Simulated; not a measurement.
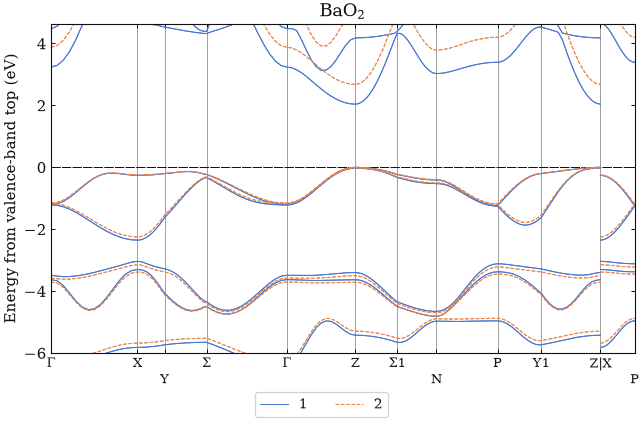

Band structures of BaO₂, space group I4/mmm (No. 139), 3 atoms in the primitive cell (a = 3.802 Å, c = 6.779 Å (tetragonal axes)), by two methods on the same cell. Each is counted from its own valence-band top.

Q: Which curve is which? The methods: r2SCAN+SOC, LDA+SOC.

A: 1 is LDA+SOC; 2 is r2SCAN+SOC. LDA+SOC gives a gap of 2.04 eV along the path and r2SCAN+SOC gives a gap of 2.68 eV along the path.

Settings. LDA+SOC: built-in PAW, spin-orbit coupling, no magnetisation, 7×7×7 k mesh, 420 eV cutoff, Fermi-Dirac smearing of 0.05 eV. r2SCAN+SOC: built-in PAW, spin-orbit coupling, no magnetisation, 7×7×7 k mesh, 500 eV cutoff, Fermi-Dirac smearing of 0.05 eV.

In reduced coordinates of the cell that was run, X is (0, 0, 0.5), Y is (−0.157, 0.157, 0.5), Σ is (−0.329, 0.329, 0.329), Z is (0.5, 0.5, −0.5), Σ1 is (0.329, 0.671, −0.329), N is (0, 0.5, 0), P is (0.25, 0.25, 0.25) and Y1 is (0.5, 0.5, −0.157). Bands are joined in order of energy. The cell is at 1 GPa in r2SCAN+SOC and −5 GPa in LDA+SOC. The PAW data sets were made with another functional. LDA, GGA and most meta-GGA functionals understate gaps.

Wall times with 3 atoms in the input: LDA band structure with spin-orbit coupling, 37 s; r2SCAN band structure with spin-orbit coupling, 64 s. They ran on one thread of Intel Xeon at 2.3 GHz. Each time covers all that its run computed. The hosts were shared with other jobs. The program was a development build.
